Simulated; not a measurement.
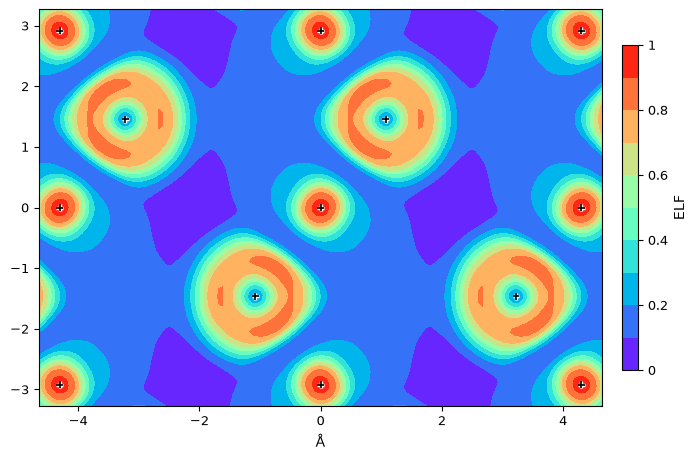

The electron localisation function on a plane through atoms (crosses mark nuclei in the plane).

The calculation used DFT PBE, scalar-relativistic, plane waves, PAW.

Candidates:
A. SnS, a = 4.12 Å, b = 11.82 Å, c = 4.12 Å, α = 90.00°, β = 90.00°, γ = 90.00°. Space group Cmcm.
B. Cu$_{2}$O, a = 4.30 Å, b = 4.30 Å, c = 3.95 Å, α = 90.00°, β = 90.00°, γ = 90.00°. Space group P4₂/nnm; changed on purpose from its base cell (strain +0.000 along x and y, -0.080 along z, atoms carried along); computed pressure about 11 GPa in this cell; computed without spin polarisation.

Q: Which system is this?

A: Candidate B: Cu$_{2}$O on the (101) plane of the conventional cell, which holds Cu and O. Cu–O (1.81 Å): the ELF peaks at about 0.85 in the valence shell of O, 0.6 Å from its nucleus, and is about 0.25 at the midpoint: no shared electron pair shows on this line.

Wall times: PBE single point (6 atoms), 34 s on 2 threads of Intel Xeon at 2.5 GHz (Skylake/Cascade Lake); PBE cell relaxation (4 atoms), 38 s on 4 threads of Intel Xeon Platinum 8259CL (Skylake/Cascade Lake). Each time covers all that its run computed. The hosts were shared, and the program was a development build.
